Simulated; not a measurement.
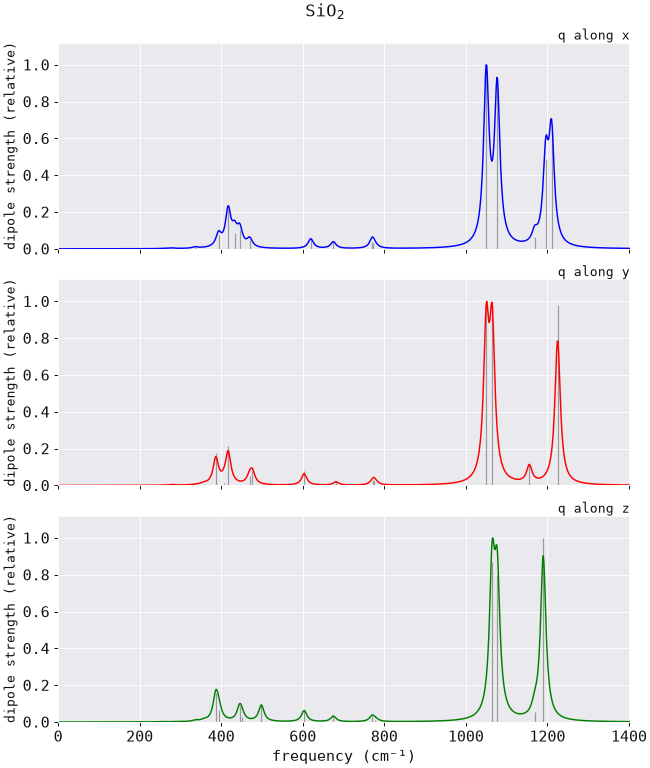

The plot gives the computed polar optical modes, transverse and longitudinal, for each direction of approach to the zone centre for SiO₂, space group Ima2 (No. 46). Lines are broadened by Lorentzians of 16 cm⁻¹ full width; each panel is scaled to its strongest line.

The given structure:
```
Si O
1.0
    -4.94060    4.28383    2.56134
     4.94060   -4.28383    2.56134
     4.94060    4.28383   -2.56134
Si O
4 8
Direct
  0.84962 0.40721 0.25752
  0.14969 0.59210 0.74248
  0.84962 0.09210 0.94241
  0.14969 0.90721 0.05759
  0.50373 0.23169 0.15404
  0.07765 0.34969 0.84596
  0.50373 0.84969 0.77204
  0.07765 0.73169 0.22796
  0.87743 0.22611 0.15133
  0.07478 0.72611 0.84867
  0.93778 0.43778 0.50000
  0.93778 0.93778 0.00000
```

Method: optical phonons of an insulator on the approach to the zone centre along x, y and z with the field of polar modes, imaginary frequencies are negative; plane waves with PAW datasets. Level: PBEsol, no spin polarisation.

wave cutoff 420 eV; k mesh 6×6×6; occupations fixed; pressure 0 GPa.

> Where do the polar lines stronger than 2 % of the strongest lie for each direction?

Along x the polar lines lie at 393.6, 417.0, 432.6, 445.4, 469.7, 619.6, 675.0, 770.0, 772.5, 1050.1, 1076.8, 1168.8, 1196.0, 1210.1 cm⁻¹; along y the polar lines lie at 386.7, 417.0, 469.7, 476.2, 603.4, 772.5, 1050.1, 1064.5, 1155.6, 1225.0 cm⁻¹; along z the polar lines lie at 386.7, 393.6, 445.4, 450.6, 498.4, 603.4, 675.0, 770.0, 1064.5, 1076.8, 1168.8, 1189.7 cm⁻¹.

Time and hardware: the PBEsol phonon run behind this needed 12 min of wall time on 4 threads of Arm Neoverse V1, with a peak memory of 4.2 GiB. The command was `dft run input.yaml --threads 4 --pin off --max-ram 12288MiB --backend cpu --events-out ev --progress --plain --runs-dir out`. The host was shared with other jobs. The program was a development build.
